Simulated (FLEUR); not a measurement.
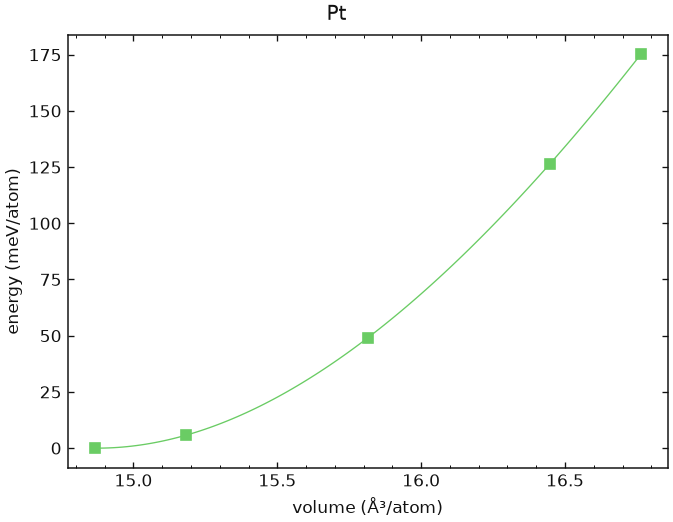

Energy against volume for Pt, space group P6_3/mmc (No. 194).

A third-order Birch–Murnaghan fit gives V0 = 14.87 Å³/atom, B0 = 301 GPa and B′ = 5.3. The energy rises from 0 meV/atom at volume 14.87 Å³/atom to 175 meV/atom at 16.76 Å³/atom.

How it was computed, with FLEUR MaX-R8.1 (later development tree): all-electron LAPW DFT, no spin polarisation; energies at scaled volumes of the given cell, shape and fractions fixed, counted from the fit's minimum, third-order Birch-Murnaghan fit. Level: LDA.

| setting | value |
| --- | --- |
| k mesh | 11×11×6 |
| occupations | Fermi–Dirac |
| smearing width | 0.05 eV |
| potentials | all electron |
| program settings | basis FLAPW, kmax 4.19 1/bohr |

Cell as given: a = 2.761 Å, b = 2.761 Å, c = 4.792 Å, α = 90.00°, β = 90.00°, γ = 120.00°; 2 atoms.

Limits of the calculation: the fit and the printed pressures may not fully agree, or the minimum may lie near the end of the range; spin-orbit coupling left out, heavy elements; the atomic fractions, and in a volume scan the shape, are frozen while scaling, which makes layered, chain and framework solids too stiff.
